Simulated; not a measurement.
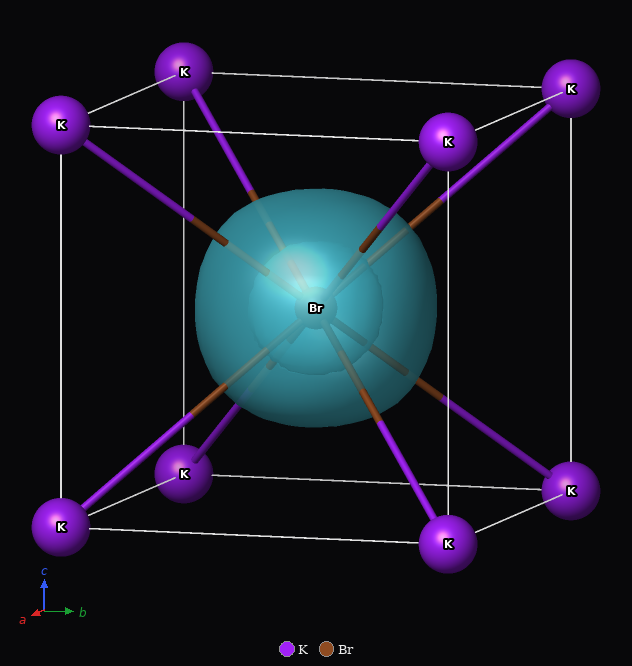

*KBr. Isosurface of the ELF at 0.8 (cyan), seen slightly off an axis. Core shells and regions of very low density are left out. Sticks mark near contacts.*

Space group Pm-3m.

Theory: DFT r2SCAN, scalar-relativistic, plane waves, PAW.

Q: Identify the bonds, lone pairs and shells in this picture.

A: The ELF exceeds this value in one region wrapped around Br (its valence shell), counted in one cell of 2 atoms. Any copies at cell faces, edges or corners count once. Along the contacts the grid gives the following. K–Br (3.59 Å): the ELF is about 0.10 at the midpoint; a largely ionic contact.

Q: Metal or insulator at this level of theory?

A: It is gapped, with a Kohn–Sham gap of 4.4 eV at the computed k-points (the band edges may lie off the mesh, which would make the gap smaller).

Run time: a run of the r2SCAN single point behind this (2 atoms in its input) needed 11 s on one thread of Arm Neoverse N1. The host was shared, so the time is rough. The program was a development build.
